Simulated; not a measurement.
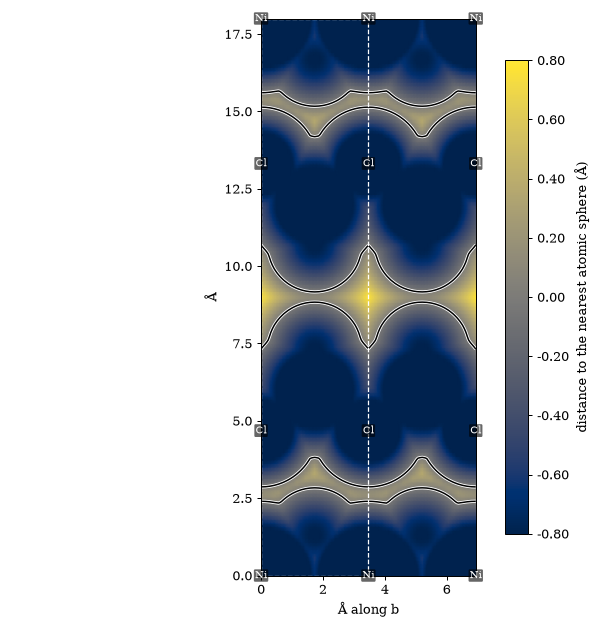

Map of the distance to the nearest atomic sphere in NiCl2 in space group R-3m, computed on the section x = 0.000 (parallel to b and c; the dashed line is one cell). The black line marks the spheres' surfaces; positive values are empty space; unlabelled circles belong to atoms above or below the section.

Atoms are hard spheres with van der Waals radii (Alvarez): Ni 2.40 Å, Cl 1.82 Å.

Origin of the cell: a calculation's input that goes back to an entry of the Crystallography Open Database (an earlier step may have relaxed or displaced it).

```cif
data_structure
_symmetry_space_group_name_H-M 'P 1'
_symmetry_Int_Tables_number 1
_cell_length_a 3.4691
_cell_length_b 3.4691
_cell_length_c 18.0034
_cell_angle_alpha 90.000
_cell_angle_beta 90.000
_cell_angle_gamma 120.000
_cell_volume 187.64
loop_
_atom_site_label
_atom_site_type_symbol
_atom_site_fract_x
_atom_site_fract_y
_atom_site_fract_z
_atom_site_occupancy
Ni1 Ni 0.00000 0.00000 0.00000 1
Cl1 Cl 0.33333 0.66667 0.92687 1
Cl2 Cl 0.00000 0.00000 0.73979 1
Ni2 Ni 0.66667 0.33333 0.33333 1
Cl3 Cl 0.00000 0.00000 0.26021 1
Cl4 Cl 0.66667 0.33333 0.07313 1
Ni3 Ni 0.33333 0.66667 0.66667 1
Cl5 Cl 0.66667 0.33333 0.59354 1
Cl6 Cl 0.33333 0.66667 0.40646 1
```

Q: Where is the largest hole in this section, and how large is it?

A: At 0.000, 0.000, 0.500 (fractional), where the distance reaches 0.80 Å; it is enclosed by 6 Cl (then 6 Ni) in an octahedral arrangement. It is the largest hole of the crystal.

Q: How much of the crystal lies outside the spheres?

A: About 14 % of the cell's volume, and 14 % of this section's area.

Q: What can pass through?

A: The largest sphere that fits anywhere has a diameter of 1.59 Å; the largest that can travel through the crystal, about 0.5 Å.

The calculation behind this (3 atoms in its input, 2 SCF iterations) needed 2.4 min on one thread of Arm Neoverse V2. Launch command: `dft run input.yaml --threads 1 --pin off --max-ram 2560MiB --backend cpu --events-out ev --progress --plain --runs-dir out`. The host was shared, and the program was a development build.
